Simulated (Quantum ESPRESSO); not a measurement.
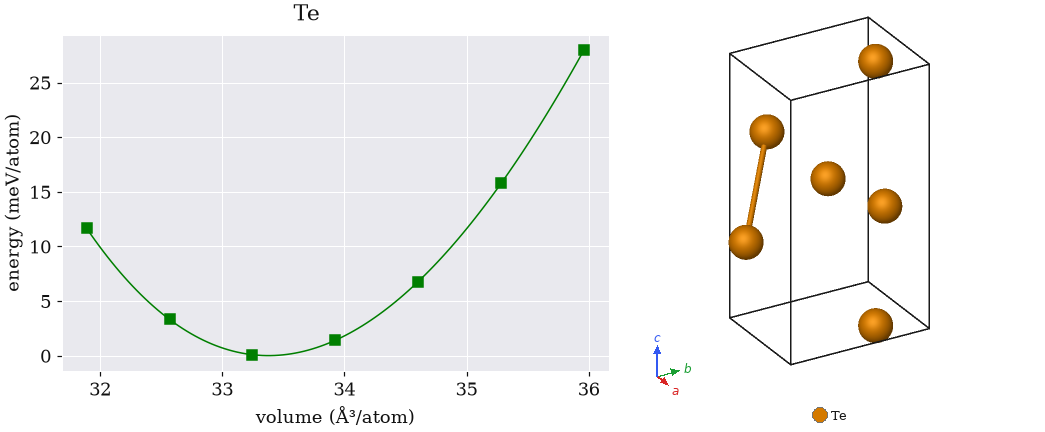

The plot gives the computed energy against volume for Te, space group P3_121 (No. 152). The conventional cell is drawn beside the plot.

Structure:
```
CELL_PARAMETERS angstrom
4.45400 0.00000 0.00000
-2.22700 3.85728 0.00000
0.00000 0.00000 5.92400
ATOMIC_POSITIONS crystal
Te 0.73100 0.73100 0.00000
Te 0.00000 0.26900 0.66667
Te 0.26900 0.00000 0.33333
```

Computed with Quantum ESPRESSO 7.5: plane-wave DFT, no spin polarisation; energies at scaled volumes of the given cell, shape and fractions fixed, counted from the fit's minimum, third-order Birch-Murnaghan fit. Level: PBEsol.

```
       setting                                value
        k mesh                                7×7×5
   occupations                          Fermi–Dirac
smearing width                              0.05 eV
    potentials  PseudoDojo 0.4.1 SR PBEsol standard
   wave cutoff                              1088 eV
density cutoff                              4354 eV
```

From this curve and the settings, what does the calculation give for the pressure at the same points?

The pressure falls from 2.60 GPa at volume 31.89 Å³/atom to −3.25 GPa at 35.96 Å³/atom, and changes sign near 33.37 Å³/atom.

```tsv
volume (Å³/atom)	pressure (GPa)
31.89	2.60
32.57	1.32
33.25	0.18
33.93	-0.83
34.60	-1.73
35.28	-2.54
35.96	-3.25
```

Keep in mind: the atomic fractions, and in a volume scan the shape, are frozen while scaling, which makes layered, chain and framework solids too stiff.

Time and hardware: the PBEsol equation of state behind this (3 atoms in its input) took 10 min (wall time) on one thread of Intel Xeon Platinum 8488C (Sapphire Rapids). Command: `OMP_NUM_THREADS=1 pw.x -in pw.in > pw.out`. The host was shared with other jobs, which can slow a run.
